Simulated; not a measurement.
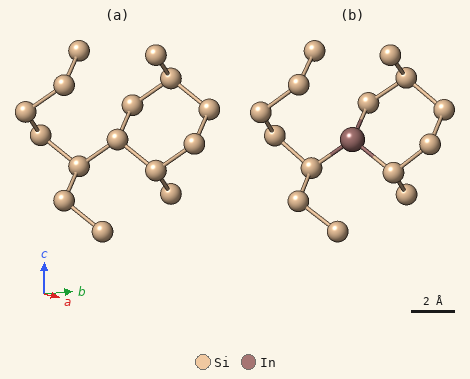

Left: perfect Si. Right: the same region with one point defect, after relaxing the atoms in a supercell of 32 sites. Style: ball-and-stick. Shown: the atoms within 4.6 Å of one point, in a slice 3.4 Å thick across the line of sight, slightly off an axis.

Theory: DFT PBE, scalar-relativistic, plane waves, PAW. Settings: plane-wave cutoff 420 eV; k-point mesh 3 × 3 × 3; occupations gaussian; smearing width 0.01 eV; no spin polarisation. The cell is small and the k-mesh coarse, so the numbers are rough. A uniform background neutralises the charged cell. The axes drawn are those of the host's conventional cell.

Question: What kind of defect was made?

Answer: A silicon atom is replaced by indium.

The charge state of the cell is −1.

Question: What does the relaxation do around it?

Answer: In the host the Si atom has 4 Si at 2.37 Å; the In atom ends with 4 Si at 2.53 Å. Of the host's atoms, a silicon atom moves furthest from its site, by 0.16 Å.

Wall time of the runs with 32 atoms in the input, where recorded: PBE single point, 20 s; PBE relaxation, 2.8 min. They ran on 4 threads of Intel Xeon at 2.1 GHz (Emerald Rapids). Each time covers all that its run computed. The machines were shared, so the times are rough. The program was a development build.
